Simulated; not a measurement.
Li$_{8}$Nb$_{7}$O$_{24}$ (cell with a defect)

The calculation's input:

```
crystal:
  lattice:
    - [-5.2230013853, -3.0155012558, 4.5982845429]
    - [5.2230013853, -3.0155012558, 4.5982845429]
    - [0.0, 6.0310025116, 4.5982845429]
  atoms:
    - { symbol: Li, position: [0.3361622938, 0.3361622938, 0.3361622938] }
    - { symbol: Li, position: [0.7020716924, 0.6925555075, 0.2344653853] }
    - { symbol: Li, position: [0.6925555075, 0.2344653853, 0.7020716924] }
    - { symbol: Li, position: [0.2344653853, 0.7020716924, 0.6925555075] }
    - { symbol: Li, position: [0.6638377062, 0.6638377062, 0.6638377062] }
    - { symbol: Li, position: [0.2979283076, 0.3074444925, 0.7655346147] }
    - { symbol: Li, position: [0.3074444925, 0.7655346147, 0.2979283076] }
    - { symbol: Li, position: [0.7655346147, 0.2979283076, 0.3074444925] }
    - { symbol: Nb, position: [0.0, 0.0, 0.5] }
    - { symbol: Nb, position: [0.0, 0.5, 0.0] }
    - { symbol: Nb, position: [0.5, 0.0, 0.0] }
    - { symbol: Nb, position: [0.0, 0.5, 0.5] }
    - { symbol: Nb, position: [0.5, 0.0, 0.5] }
    - { symbol: Nb, position: [0.5, 0.5, 0.0] }
    - { symbol: Nb, position: [0.0, 0.0, 0.0] }
    - { symbol: O, position: [0.5626257401, 0.4398880068, 0.2382835247], spin: 0.167 }
    - { symbol: O, position: [0.0564170546, 0.9416230037, 0.2498599614] }
    - { symbol: O, position: [0.0699913325, 0.4491047663, 0.7505165956] }
    - { symbol: O, position: [0.5570168905, 0.9386915386, 0.7521725399] }
    - { symbol: O, position: [0.4398880068, 0.2382835247, 0.5626257401], spin: 0.167 }
    - { symbol: O, position: [0.9386915386, 0.7521725399, 0.5570168905] }
    - { symbol: O, position: [0.9416230037, 0.2498599614, 0.0564170546] }
    - { symbol: O, position: [0.4491047663, 0.7505165956, 0.0699913325] }
    - { symbol: O, position: [0.4373742599, 0.5601119932, 0.7617164753], spin: 0.167 }
    - { symbol: O, position: [0.9435829454, 0.0583769963, 0.7501400386] }
    - { symbol: O, position: [0.9300086675, 0.5508952337, 0.2494834044] }
    - { symbol: O, position: [0.4429831095, 0.0613084614, 0.2478274601] }
    - { symbol: O, position: [0.7617164753, 0.4373742599, 0.5601119932], spin: 0.167 }
    - { symbol: O, position: [0.2494834044, 0.9300086675, 0.5508952337] }
    - { symbol: O, position: [0.2478274601, 0.4429831095, 0.0613084614] }
    - { symbol: O, position: [0.7501400386, 0.9435829454, 0.0583769963] }
    - { symbol: O, position: [0.5601119932, 0.7617164753, 0.4373742599], spin: 0.167 }
    - { symbol: O, position: [0.0613084614, 0.2478274601, 0.4429831095] }
    - { symbol: O, position: [0.0583769963, 0.7501400386, 0.9435829454] }
    - { symbol: O, position: [0.5508952337, 0.2494834044, 0.9300086675] }
    - { symbol: O, position: [0.2382835247, 0.5626257401, 0.4398880068], spin: 0.167 }
    - { symbol: O, position: [0.7505165956, 0.0699913325, 0.4491047663] }
    - { symbol: O, position: [0.7521725399, 0.5570168905, 0.9386915386] }
    - { symbol: O, position: [0.2498599614, 0.0564170546, 0.9416230037] }
  host:
    lattice:
      - [2.6115006926, 1.5077506279, 4.5982845429]
      - [-2.6115006926, 1.5077506279, 4.5982845429]
      - [0.0, -3.0155012558, 4.5982845429]
    atoms:
      - { symbol: Li, position: [0.25, 0.25, 0.25] }
      - { symbol: Li, position: [0.75, 0.75, 0.75] }
      - { symbol: Nb, position: [0.5, 0.5, 0.5] }
      - { symbol: Nb, position: [0.0, 0.0, 0.0] }
      - { symbol: O, position: [0.1303704233, 0.3696295767, 0.75] }
      - { symbol: O, position: [0.3696295767, 0.75, 0.1303704233] }
      - { symbol: O, position: [0.8696295767, 0.6303704233, 0.25] }
      - { symbol: O, position: [0.25, 0.8696295767, 0.6303704233] }
      - { symbol: O, position: [0.6303704233, 0.25, 0.8696295767] }
      - { symbol: O, position: [0.75, 0.1303704233, 0.3696295767] }
basis:
  ecutwfc: 420
  xc_grid: 2
kpoints:
  mp_grid: { grid: [2, 2, 2], shift: [0.5, 0.5, 0.5] }
hamiltonian:
  xc: pbe
scf:
  occupations: { method: gaussian, width: 0.01 }
output:
  forces: true
  stress: false
  eigenvalues: true
  populations: true
  charged_corrections: { defect_position: [0.5, 0.5, 0.5] }
  write_density: true
  write_potential: true
  elf: true
  volumetric_format: npy
magnetization:
  spin_polarized: true
relax:
  adjacent_minimum: "off"
  f_tol: 0.025
  max_steps: 45
```

Launched as:

```sh
dft run input.yaml --threads 4 --pin off --max-ram 10240MiB --backend cpu --events-out ev --progress --plain --runs-dir out
```

Spin-polarised.

These are results of DFT PBE, scalar-relativistic, plane waves, PAW, not measurements.

In a PAW calculation such maps are meaningful between the atoms, not at the nuclei.

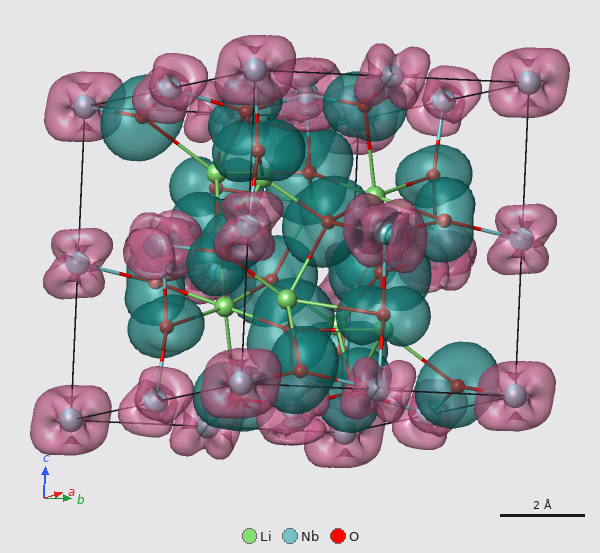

Figure 1. Isosurfaces of the spin density at +0.008 (teal) and −0.008 e/Å³ (pink), seen at an oblique angle. Sticks mark near contacts.

**Where is the spin, and how is it ordered?**

The largest spin moments sit on O: +0.4 μB (×6) in one cell of 39 atoms, with smaller moments on other sites: O (up to +0.18 μB): parallel main moments (a ferromagnetic arrangement) in this solution. The cell of the calculation (39 atoms) carries 5.0 μB of net spin moment.

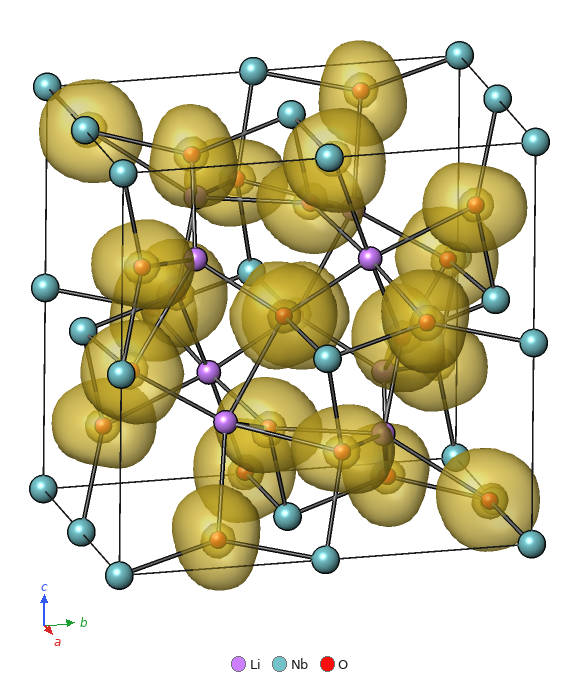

Figure 2. Isosurface of the ELF at 0.65 (yellow), seen slightly off an axis. Core shells and regions of very low density are left out. Sticks mark near contacts.

**What do the ELF domains correspond to?**

At this value the surface marks out 24 regions wrapped around O (the valence shell of each), counted in one cell of 39 atoms. Any copies at cell faces, edges or corners count once. Profiles from the grid: Li–O (1.91 Å): the ELF peaks at about 0.85 in the valence shell of O, 0.6 Å from its nucleus, and falls to about 0 next to Li: an ionic contact with no shared pair. Nb–O (1.92 Å): the ELF peaks at about 0.75 in the valence shell of O, 0.6 Å from its nucleus, and drops to about 0.25 between the two atoms (no localised pair shows between them).

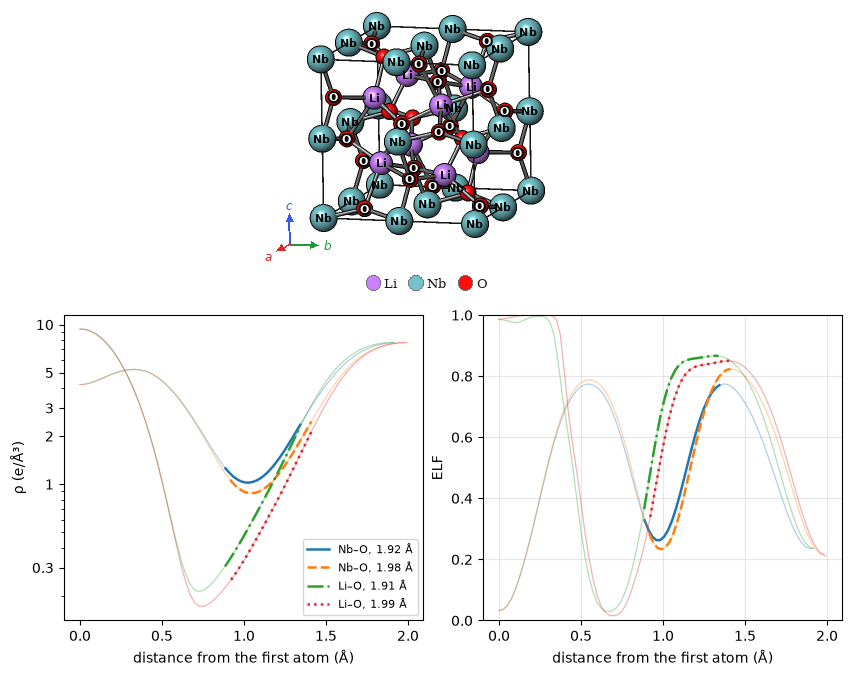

Figure 3. Valence charge density (pseudo) and electron localisation function along straight lines between neighbouring atoms. Thin, pale parts lie inside the atomic spheres. The structure is drawn too.

**What can be read from the curves?**

Nb–O (1.92 Å): the density is about 1.1 e/Å³ at the midpoint; the ELF peaks at about 0.75 in the valence shell of O, 0.6 Å from its nucleus, and drops to about 0.25 between the two atoms; no localised pair shows between them.
Nb–O (1.98 Å): ρ at the midpoint is about 0.91 e/Å³; the ELF peaks at about 0.80 in the valence shell of O, 0.6 Å from its nucleus, and drops to about 0.25 between the two atoms (no shared electron pair shows on this line).
Li–O (1.91 Å): ρ at the midpoint is about 0.4 e/Å³; the ELF peaks at about 0.85 in the valence shell of O, 0.6 Å from its nucleus, and falls to about 0 next to Li (a closed-shell, largely ionic contact).
Li–O (1.99 Å): ρ is about 0.33 e/Å³ halfway; the ELF peaks at about 0.85 in the valence shell of O, 0.6 Å from its nucleus, and falls to about 0 next to Li (a closed-shell, largely ionic contact).

Timing: the PBE relaxation behind this (39 atoms in its input) took 12 s on 4 threads of Intel Xeon 6975P-C (Granite Rapids), with a peak memory of 1.7 GiB. The machine was shared with other jobs. The program was a development build.
